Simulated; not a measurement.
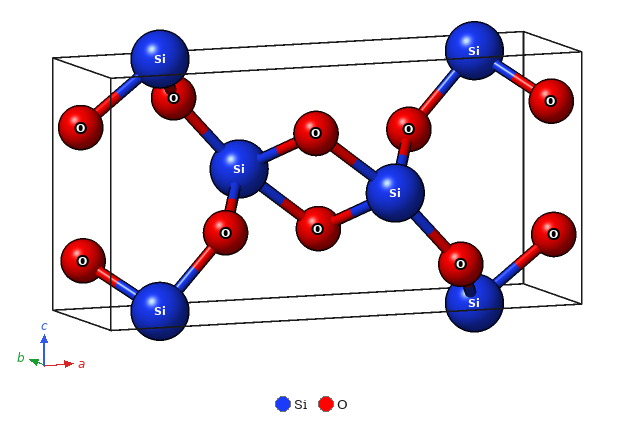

The figure gives a ball-and-stick picture of the atoms, viewed slightly off an axis. Lines trace the edges of the conventional unit cell.

Lattice parameters: a = 8.70 Å, b = 2.68 Å, c = 4.37 Å, α = 90.00°, β = 90.00°, γ = 90.00°.

Connected in the drawing: O–Si up to 2.05 Å (cut-off distances).

### Determine the stoichiometry.

SiO2. The cell holds 4 Si, 8 O, counting shared atoms by their share.

### State the space group and its number.

Pnma (No. 62), with Si on 4c, O on 4c and O on 4c.

### What kind of network do the bonds form?

The bonds build a three-dimensional framework.

Source of the structure: a structure as deposited in the Crystallography Open Database, with elements exchanged, so it need not be a known form of the compound. Earlier steps of the study may have refined or changed the cell and positions. A calculation with the program used it as input.

Time and hardware: the run behind this (12 atoms in its input, 2 SCF iterations) took 26 s on 2 threads of Arm Neoverse V1, with a peak memory of 0.47 GiB. The host was shared, so the time is rough. The program was a development build.
